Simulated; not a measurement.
Run report: In8As8O, molecular dynamics (part 2 of 3)

The same run, continued: In8As8O (defect cell, 17 atoms in the cell); DFT PBEsol, scalar-relativistic, plane waves, PAW, PAW set soft_1, no spin polarisation; cutoff 420 eV, 2×2×2 k-mesh, Fermi–Dirac smearing of 0.1 eV. The structure derives from an entry of the Crystallography Open Database. It belongs to a series of runs on one base structure; here: dynamics from the start.

Geometry of the input (Å; fractional positions):
```
0.0000  6.0580  6.0580
6.0580  0.0000  6.0580
6.0580  6.0580  0.0000
In -0.0177  -0.0025  -0.0097
As 0.0517  0.1533  0.1388
In -0.0137  -0.0179  0.5172
As 0.1276  0.1141  0.6183
In 0.0544  0.5017  -0.0560
As 0.1260  0.6231  0.1168
In 0.0191  0.4874  0.4916
As 0.1809  0.6170  0.5714
In 0.4257  0.0419  0.0082
As 0.6066  0.1221  0.1192
In 0.5025  -0.0000  0.4927
As 0.6129  0.1232  0.6341
In 0.4980  0.4947  -0.0080
As 0.5790  0.6700  0.1062
In 0.5574  0.4901  0.4686
As 0.6465  0.6244  0.6176
O  0.7937  0.7071  0.9248
```

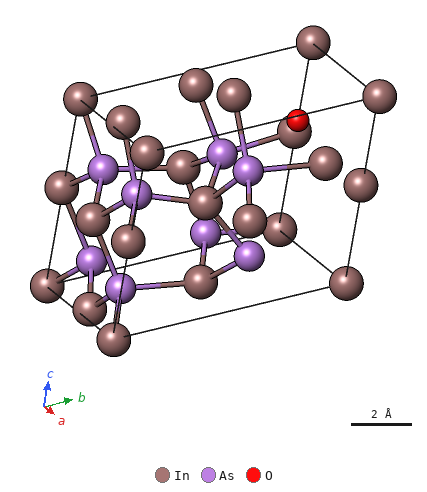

Fig. 1: The geometry at step 83 of the log (ball-and-stick view of the cell of the calculation, seen slightly off an axis).

**Output, continued**
```
md step    40: t =    60.00 fs  T =   477.9 K  F+E_penalty+E_count = -83268.00077619 eV  E_kin = 1.050172 eV  (7 SCF iters)
md step    41: t =    61.50 fs  T =   479.1 K  F+E_penalty+E_count = -83267.98454371 eV  E_kin = 1.052883 eV  (5 SCF iters)
md step    42: t =    63.00 fs  T =   448.2 K  F+E_penalty+E_count = -83267.97202474 eV  E_kin = 0.984946 eV  (5 SCF iters)
md step    43: t =    64.50 fs  T =   451.5 K  F+E_penalty+E_count = -83267.96440222 eV  E_kin = 0.992185 eV  (5 SCF iters)
md step    44: t =    66.00 fs  T =   496.9 K  F+E_penalty+E_count = -83267.95686085 eV  E_kin = 1.091961 eV  (5 SCF iters)
md step    45: t =    67.50 fs  T =   565.3 K  F+E_penalty+E_count = -83267.94791159 eV  E_kin = 1.242175 eV  (5 SCF iters)
md step    46: t =    69.00 fs  T =   594.3 K  F+E_penalty+E_count = -83267.93769820 eV  E_kin = 1.306012 eV  (5 SCF iters)
md step    47: t =    70.50 fs  T =   671.7 K  F+E_penalty+E_count = -83267.92752539 eV  E_kin = 1.475989 eV  (5 SCF iters)
md step    48: t =    72.00 fs  T =   587.2 K  F+E_penalty+E_count = -83267.91887109 eV  E_kin = 1.290336 eV  (5 SCF iters)
md step    49: t =    73.50 fs  T =   618.8 K  F+E_penalty+E_count = -83267.91376662 eV  E_kin = 1.359695 eV  (5 SCF iters)
md step    50: t =    75.00 fs  T =   596.9 K  F+E_penalty+E_count = -83267.91581395 eV  E_kin = 1.311536 eV  (7 SCF iters)
md step    51: t =    76.50 fs  T =   667.2 K  F+E_penalty+E_count = -83267.91911521 eV  E_kin = 1.466104 eV  (5 SCF iters)
md step    52: t =    78.00 fs  T =   599.6 K  F+E_penalty+E_count = -83267.92234450 eV  E_kin = 1.317499 eV  (5 SCF iters)
md step    53: t =    79.50 fs  T =   619.0 K  F+E_penalty+E_count = -83267.92940615 eV  E_kin = 1.360299 eV  (5 SCF iters)
md step    54: t =    81.00 fs  T =   682.9 K  F+E_penalty+E_count = -83267.93802912 eV  E_kin = 1.500709 eV  (5 SCF iters)
md step    55: t =    82.50 fs  T =   681.6 K  F+E_penalty+E_count = -83267.94796414 eV  E_kin = 1.497828 eV  (5 SCF iters)
md step    56: t =    84.00 fs  T =   713.0 K  F+E_penalty+E_count = -83267.96396669 eV  E_kin = 1.566778 eV  (5 SCF iters)
md step    57: t =    85.50 fs  T =   696.6 K  F+E_penalty+E_count = -83267.98750181 eV  E_kin = 1.530725 eV  (6 SCF iters)
md step    58: t =    87.00 fs  T =   768.8 K  F+E_penalty+E_count = -83268.01571878 eV  E_kin = 1.689411 eV  (6 SCF iters)
md step    59: t =    88.50 fs  T =   879.5 K  F+E_penalty+E_count = -83268.04643756 eV  E_kin = 1.932695 eV  (5 SCF iters)
md step    60: t =    90.00 fs  T =   817.9 K  F+E_penalty+E_count = -83268.07667869 eV  E_kin = 1.797240 eV  (8 SCF iters)
md step    61: t =    91.50 fs  T =   808.7 K  F+E_penalty+E_count = -83268.10571644 eV  E_kin = 1.777021 eV  (5 SCF iters)
md step    62: t =    93.00 fs  T =   911.4 K  F+E_penalty+E_count = -83268.13537811 eV  E_kin = 2.002663 eV  (5 SCF iters)
md step    63: t =    94.50 fs  T =   982.5 K  F+E_penalty+E_count = -83268.16370277 eV  E_kin = 2.158887 eV  (6 SCF iters)
md step    64: t =    96.00 fs  T =  1072.5 K  F+E_penalty+E_count = -83268.18833625 eV  E_kin = 2.356741 eV  (5 SCF iters)
md step    65: t =    97.50 fs  T =  1064.2 K  F+E_penalty+E_count = -83268.21041896 eV  E_kin = 2.338556 eV  (5 SCF iters)
md step    66: t =    99.00 fs  T =   954.8 K  F+E_penalty+E_count = -83268.23128853 eV  E_kin = 2.098122 eV  (5 SCF iters)
md step    67: t =   100.50 fs  T =  1000.5 K  F+E_penalty+E_count = -83268.24590668 eV  E_kin = 2.198442 eV  (5 SCF iters)
md step    68: t =   102.00 fs  T =   995.5 K  F+E_penalty+E_count = -83268.25028197 eV  E_kin = 2.187543 eV  (5 SCF iters)
md step    69: t =   103.50 fs  T =  1013.4 K  F+E_penalty+E_count = -83268.24949116 eV  E_kin = 2.226971 eV  (5 SCF iters)
md step    70: t =   105.00 fs  T =  1007.2 K  F+E_penalty+E_count = -83268.24263257 eV  E_kin = 2.213212 eV  (8 SCF iters)
md step    71: t =   106.50 fs  T =  1011.9 K  F+E_penalty+E_count = -83268.22628873 eV  E_kin = 2.223650 eV  (5 SCF iters)
md step    72: t =   108.00 fs  T =   966.8 K  F+E_penalty+E_count = -83268.20370500 eV  E_kin = 2.124508 eV  (5 SCF iters)
md step    73: t =   109.50 fs  T =   995.3 K  F+E_penalty+E_count = -83268.17368151 eV  E_kin = 2.187071 eV  (5 SCF iters)
md step    74: t =   111.00 fs  T =   968.4 K  F+E_penalty+E_count = -83268.13775865 eV  E_kin = 2.127902 eV  (5 SCF iters)
md step    75: t =   112.50 fs  T =   921.4 K  F+E_penalty+E_count = -83268.09808571 eV  E_kin = 2.024712 eV  (5 SCF iters)
md step    76: t =   114.00 fs  T =   885.9 K  F+E_penalty+E_count = -83268.05334112 eV  E_kin = 1.946752 eV  (5 SCF iters)
md step    77: t =   115.50 fs  T =   850.4 K  F+E_penalty+E_count = -83268.01086801 eV  E_kin = 1.868773 eV  (5 SCF iters)
md step    78: t =   117.00 fs  T =   897.3 K  F+E_penalty+E_count = -83267.97152293 eV  E_kin = 1.971811 eV  (5 SCF iters)
md step    79: t =   118.50 fs  T =   945.1 K  F+E_penalty+E_count = -83267.93461553 eV  E_kin = 2.076724 eV  (5 SCF iters)
md step    80: t =   120.00 fs  T =   994.6 K  F+E_penalty+E_count = -83267.91128070 eV  E_kin = 2.185643 eV  (8 SCF iters)
md step    81: t =   121.50 fs  T =   938.5 K  F+E_penalty+E_count = -83267.90014443 eV  E_kin = 2.062276 eV  (5 SCF iters)
md step    82: t =   123.00 fs  T =   976.3 K  F+E_penalty+E_count = -83267.88472278 eV  E_kin = 2.145352 eV  (5 SCF iters)
md step    83: t =   124.50 fs  T =   922.3 K  F+E_penalty+E_count = -83267.87014224 eV  E_kin = 2.026662 eV  (5 SCF iters)
md step    84: t =   126.00 fs  T =   884.6 K  F+E_penalty+E_count = -83267.85976180 eV  E_kin = 1.943742 eV  (5 SCF iters)
md step    85: t =   127.50 fs  T =   919.3 K  F+E_penalty+E_count = -83267.85494585 eV  E_kin = 2.020164 eV  (5 SCF iters)
md step    86: t =   129.00 fs  T =   906.5 K  F+E_penalty+E_count = -83267.85890597 eV  E_kin = 1.992044 eV  (5 SCF iters)
md step    87: t =   130.50 fs  T =   906.6 K  F+E_penalty+E_count = -83267.86740108 eV  E_kin = 1.992206 eV  (5 SCF iters)
md step    88: t =   132.00 fs  T =   989.0 K  F+E_penalty+E_count = -83267.87804988 eV  E_kin = 2.173237 eV  (5 SCF iters)
md step    89: t =   133.50 fs  T =  1002.4 K  F+E_penalty+E_count = -83267.88578437 eV  E_kin = 2.202733 eV  (6 SCF iters)
md step    90: t =   135.00 fs  T =  1070.3 K  F+E_penalty+E_count = -83267.89191396 eV  E_kin = 2.352004 eV  (8 SCF iters)
md step    91: t =   136.50 fs  T =  1119.7 K  F+E_penalty+E_count = -83267.90329459 eV  E_kin = 2.460513 eV  (5 SCF iters)
md step    92: t =   138.00 fs  T =  1076.7 K  F+E_penalty+E_count = -83267.91298399 eV  E_kin = 2.365999 eV  (5 SCF iters)
md step    93: t =   139.50 fs  T =  1087.2 K  F+E_penalty+E_count = -83267.91406957 eV  E_kin = 2.389090 eV  (5 SCF iters)
md step    94: t =   141.00 fs  T =  1138.1 K  F+E_penalty+E_count = -83267.91356614 eV  E_kin = 2.500922 eV  (5 SCF iters)
md step    95: t =   142.50 fs  T =  1026.7 K  F+E_penalty+E_count = -83267.91136563 eV  E_kin = 2.256135 eV  (5 SCF iters)
md step    96: t =   144.00 fs  T =  1028.5 K  F+E_penalty+E_count = -83267.90697045 eV  E_kin = 2.260084 eV  (5 SCF iters)
md step    97: t =   145.50 fs  T =  1088.5 K  F+E_penalty+E_count = -83267.89770189 eV  E_kin = 2.391994 eV  (5 SCF iters)
md step    98: t =   147.00 fs  T =  1139.3 K  F+E_penalty+E_count = -83267.88786358 eV  E_kin = 2.503414 eV  (5 SCF iters)
md step    99: t =   148.50 fs  T =  1024.5 K  F+E_penalty+E_count = -83267.87752358 eV  E_kin = 2.251305 eV  (5 SCF iters)
md step   100: t =   150.00 fs  T =  1020.8 K  F+E_penalty+E_count = -83267.86930550 eV  E_kin = 2.243227 eV  (8 SCF iters)
md step   101: t =   151.50 fs  T =   914.0 K  F+E_penalty+E_count = -83267.87411795 eV  E_kin = 2.008522 eV  (5 SCF iters)
md step   102: t =   153.00 fs  T =   936.5 K  F+E_penalty+E_count = -83267.88548755 eV  E_kin = 2.057841 eV  (7 SCF iters)
md step   103: t =   154.50 fs  T =   964.6 K  F+E_penalty+E_count = -83267.89381605 eV  E_kin = 2.119725 eV  (7 SCF iters)
md step   104: t =   156.00 fs  T =   871.1 K  F+E_penalty+E_count = -83267.89604254 eV  E_kin = 1.914089 eV  (7 SCF iters)
md step   105: t =   157.50 fs  T =   889.8 K  F+E_penalty+E_count = -83267.89329864 eV  E_kin = 1.955271 eV  (7 SCF iters)
md step   106: t =   159.00 fs  T =   883.7 K  F+E_penalty+E_count = -83267.88864621 eV  E_kin = 1.941836 eV  (7 SCF iters)
md step   107: t =   160.50 fs  T =   859.9 K  F+E_penalty+E_count = -83267.88113729 eV  E_kin = 1.889468 eV  (7 SCF iters)
md step   108: t =   162.00 fs  T =   872.0 K  F+E_penalty+E_count = -83267.86714956 eV  E_kin = 1.916148 eV  (7 SCF iters)
md step   109: t =   163.50 fs  T =   868.3 K  F+E_penalty+E_count = -83267.85101394 eV  E_kin = 1.908118 eV  (7 SCF iters)
md step   110: t =   165.00 fs  T =   846.3 K  F+E_penalty+E_count = -83267.84185670 eV  E_kin = 1.859591 eV  (9 SCF iters)
md step   111: t =   166.50 fs  T =   896.0 K  F+E_penalty+E_count = -83267.83553552 eV  E_kin = 1.968963 eV  (7 SCF iters)
md step   112: t =   168.00 fs  T =   857.1 K  F+E_penalty+E_count = -83267.82439798 eV  E_kin = 1.883392 eV  (5 SCF iters)
md step   113: t =   169.50 fs  T =   884.1 K  F+E_penalty+E_count = -83267.81884969 eV  E_kin = 1.942821 eV  (5 SCF iters)
md step   114: t =   171.00 fs  T =   887.7 K  F+E_penalty+E_count = -83267.82016159 eV  E_kin = 1.950547 eV  (5 SCF iters)
md step   115: t =   172.50 fs  T =   843.7 K  F+E_penalty+E_count = -83267.82474709 eV  E_kin = 1.854023 eV  (5 SCF iters)
md step   116: t =   174.00 fs  T =   808.4 K  F+E_penalty+E_count = -83267.83532327 eV  E_kin = 1.776465 eV  (5 SCF iters)
md step   117: t =   175.50 fs  T =   855.0 K  F+E_penalty+E_count = -83267.85198891 eV  E_kin = 1.878711 eV  (5 SCF iters)
md step   118: t =   177.00 fs  T =   852.0 K  F+E_penalty+E_count = -83267.86968117 eV  E_kin = 1.872176 eV  (5 SCF iters)
md step   119: t =   178.50 fs  T =   893.9 K  F+E_penalty+E_count = -83267.88725916 eV  E_kin = 1.964260 eV  (5 SCF iters)
md step   120: t =   180.00 fs  T =   850.8 K  F+E_penalty+E_count = -83267.90295088 eV  E_kin = 1.869581 eV  (7 SCF iters)
md step   121: t =   181.50 fs  T =   863.4 K  F+E_penalty+E_count = -83267.91580140 eV  E_kin = 1.897349 eV  (6 SCF iters)
md step   122: t =   183.00 fs  T =   779.5 K  F+E_penalty+E_count = -83267.91887467 eV  E_kin = 1.712948 eV  (6 SCF iters)
md step   123: t =   184.50 fs  T =   750.2 K  F+E_penalty+E_count = -83267.90678133 eV  E_kin = 1.648446 eV  (5 SCF iters)
SCF 300 converged in 5 iterations: F = -83267.422751 eV  dr2 = 5.92e-9
md step   299: t =   448.50 fs  T =  1104.2 K  F+E_penalty+E_count = -83267.42275092 eV  E_kin = 2.426290 eV  (5 SCF iters)
iter 1 solved again at ethr=9.32e-7 eV; its pass at ethr=3.10e-3 eV (dr2=2.14e-3 eV) is discarded
SCF iter   1: F=—  HF=-83267.401013 eV  |F-HF|=—  |Δ(HF+E_count)|=         —  Δρ=9.30e-4  dr2=2.46e-3  ethr=9.32e-7  ⟨swp⟩=2.2  Hψ=5554  notcnv=0
preconditioner: auto → LDOS  [insulator: Δε(μ)=0.514 eV  Ē_g=13.626 eV  σ=0.100 eV  W_gap=0.68  n_scr=112 (ndim 8)  ℏωp=21.6 eV  f_vac=0.067  D(μ)=2.12/eV (n_scr^D=8)  ε∞_Penn≈3.5  β→1.0]
SCF iter   2: F=—  HF=-83267.400952 eV  |F-HF|=—  |Δ(HF+E_count)|=   6.17e-5  Δρ=5.84e-4  dr2=1.96e-3  ethr=9.32e-7  ⟨swp⟩=2.4  Hψ=2033  notcnv=0
SCF iter   3: F=—  HF=-83267.400420 eV  |F-HF|=—  |Δ(HF+E_count)|=   5.32e-4  Δρ=1.10e-4  dr2=1.50e-4  ethr=8.53e-7  ⟨swp⟩=2.0  Hψ=1706  notcnv=0
SCF iter   4: F=—  HF=-83267.400390 eV  |F-HF|=—  |Δ(HF+E_count)|=   2.91e-5  Δρ=4.22e-5  dr2=1.33e-5  ethr=6.54e-8  ⟨swp⟩=2.0  Hψ=1690  notcnv=0
SCF iter   5: F=—  HF=-83267.400579 eV  |F-HF|=—  |Δ(HF+E_count)|=   1.89e-4  Δρ=1.22e-5  dr2=5.84e-7  ethr=5.78e-9  ⟨swp⟩=2.0  Hψ=1709  notcnv=0
SCF iter   6: F=—  HF=-83267.400579 eV  |F-HF|=—  |Δ(HF+E_count)|=   7.17e-9  Δρ=4.55e-6  dr2=1.24e-7  ethr=2.54e-10  ⟨swp⟩=2.0  Hψ=1959  notcnv=0
SCF iter   7: F=-83267.400579 eV  HF=-83267.400579 eV  |F-HF|=5.84e-9  |Δ(HF+E_count)|=   1.82e-8  Δρ=1.11e-6  dr2=7.95e-9  ethr=7.39e-12  ⟨swp⟩=3.0  Hψ=4058  notcnv=0
SCF 301 converged in 7 iterations: F = -83267.400579 eV  dr2 = 7.95e-9
md step   300: t =   450.00 fs  T =  1137.2 K  F+E_penalty+E_count = -83267.40057939 eV  E_kin = 2.498840 eV  (7 SCF iters)
```

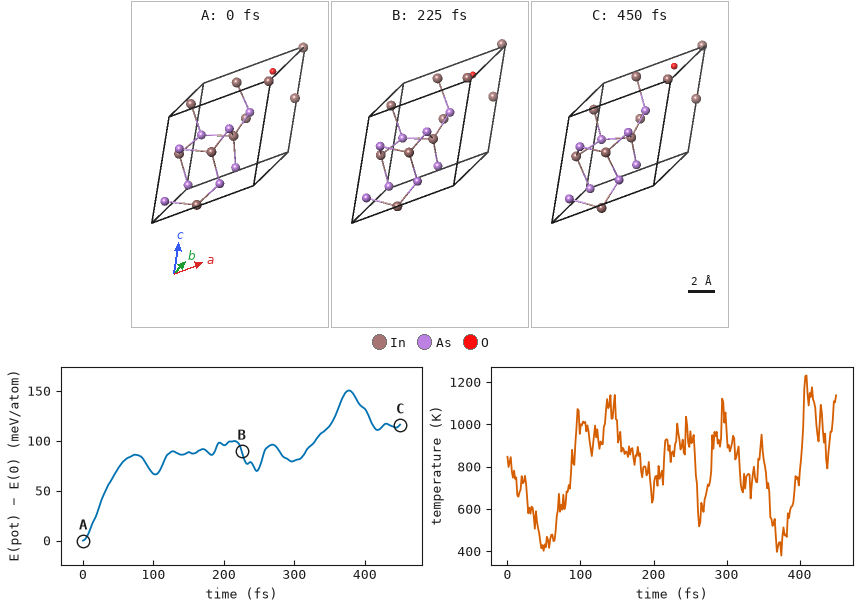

Fig. 2: Frames of the molecular dynamics (ball-and-stick, reduced simulation cell, seen slightly off an axis) above the curves, on which the letters mark them. The trajectory kept here has 301 frames over 450 fs. The temperature starts at 847 K, ranges from 380 to 1231 K and averages 825 K over the second half. The potential energy ends 116.3 meV/atom above its first value. With the common drift removed, the root-mean-square displacement is 0.43 Å.

```
SCF converged after 7 iterations
Free energy (F): -83267.400579 eV
Harris-Foulkes:  -83267.400579 eV  (|F-HF|=5.84e-9)
Internal energy: -83267.323498 eV  (E = F + TS)
E sigma→0 (E₀):  -83267.362039 eV
Entropy (-TS):   -0.077082 eV (-4.534 meV/atom)
Fermi energy:    7.742070 eV
--- Per-component energies (eV) ---
  E_band       = -2551.723356
  E_kinetic    = 2705.740777
  E_local      = -28015.160790  (includes V_loc(G=0)·N_el)
  E_nonlocal   = -452.723922
  E_hartree    = 13888.746582
  E_xc         = -1763.633923
  E_vxc        = -1397.002369  (∫ρ·V_xc dr)
  E_paw        = -49031.891192  (= ΣΔE_a)
  E_vpaw       = -3170.073244  (= ΣTr[D̂ρ^β])
  E_aug_tail   = 0.001801  (compensation charges beyond the density's cutoff)
  E_ewald      = -20608.056789
  E_core_change = 9.653958  (= ΣΔE_core)
  E_smearing   = -0.077082  (= −TS)
  E_closure    = 0.000000  (closes the sum)
  Σ components = -83267.400579   (vs F -83267.400579, Δ=0.00e0)
--- Forces (eV/Å), atoms counted from 1 ---
  atom   1  In     0.03021585     0.93978961     0.80195375
  atom   2  As    -1.35030746    -1.66998007     1.03104102
  atom   3  In     0.47580237     0.85486561    -0.43128567
  atom   4  As     0.20392152    -0.50420547    -0.94338164
  atom   5  In     0.65108132     1.65987288    -0.88151165
  atom   6  As     0.44140323    -0.16977608    -1.12912339
  atom   7  In    -0.23607951    -0.49855576     0.90064784
  atom   8  As    -0.19769179    -1.10612955    -0.01804378
  atom   9  In     0.87393242     0.75432647    -1.07503303
  atom  10  As     0.07547245    -1.20780254     0.53775989
  atom  11  In    -0.50646869     1.40224725    -0.12547856
  atom  12  As    -0.95427662     0.27705825    -0.31072224
  atom  13  In    -1.58137674    -0.07112890    -0.71942524
  atom  14  As     0.85603803    -0.74619410     1.22804307
  atom  15  In     0.59006147     0.71744047    -0.12948024
  atom  16  As     0.66515938    -0.17220136     0.58657723
  atom  17  O     -0.03688454    -0.45965590     0.67745998
  max |Σ_I F_I| component: 2.92e-5 eV/Å
--- MD trajectory: 300 steps, t = 0.0 → 450.0 fs ---
  final state: T = 1137.2 K   F+E_penalty+E_count = -83267.40057939 eV   E_kin = 2.498840 eV
```

**Trajectory as extended XYZ (Å, eV, eV/Å), 12 of the 301 frames kept, from step=0 to step=300**
```
17
Lattice="0.0000 6.0580 6.0580 6.0580 0.0000 6.0580 6.0580 6.0580 0.0000" Properties=species:S:1:pos:R:3:forces:R:3 step=0 time_fs=0.0 energy=-83269.37786 temperature=847.1
In   -0.0740   -0.1662   -0.1222    0.0067   0.0087   0.0120
As    1.7694    1.1541    1.2422    0.0253  -0.0086  -0.0096
In    3.0247    3.0501   -0.1911    0.0042   0.0000  -0.0061
As    4.4369    4.5187    1.4643   -0.0050  -0.0044  -0.0180
In    2.7004   -0.0096    3.3691   -0.0468  -0.0012  -0.0028
As    4.4825    1.4706    4.5381    0.0030  -0.0118  -0.0019
In    5.9306    3.0935    3.0682    0.0129   0.0065   0.0015
As    7.1993    4.5573    4.8341   -0.0032   0.0245   0.0215
In    0.3031    2.6286    2.8325   -0.0159   0.0151  -0.0102
As    1.4615    4.3966    4.4142   -0.0024  -0.0015  -0.0011
In    2.9847    6.0291    3.0443    0.0019  -0.0009  -0.0049
As    4.5876    7.5541    4.4590    0.0006   0.0057   0.0219
In    2.9486    2.9685    6.0139   -0.0041   0.0033   0.0084
As    4.7023    4.1511    7.5662    0.0113   0.0095  -0.0002
In    5.8078    6.2156    6.3457    0.0231  -0.0304  -0.0228
As    7.5241    7.6584    7.6993   -0.0114  -0.0058  -0.0020
O     9.8857   10.4107    9.0917   -0.0002  -0.0087   0.0144
```

The PBEsol dynamics run behind this (17 atoms in its input) took 10 min of wall time on 4 threads of AMD EPYC 9R45 (Zen 5), with a peak memory of 2 GiB. The command was `dft run input.yaml --threads 4 --pin off --max-ram 10240MiB --backend cpu --events-out ev --progress --plain --runs-dir out`. The host was shared with other jobs. The program was a development build.
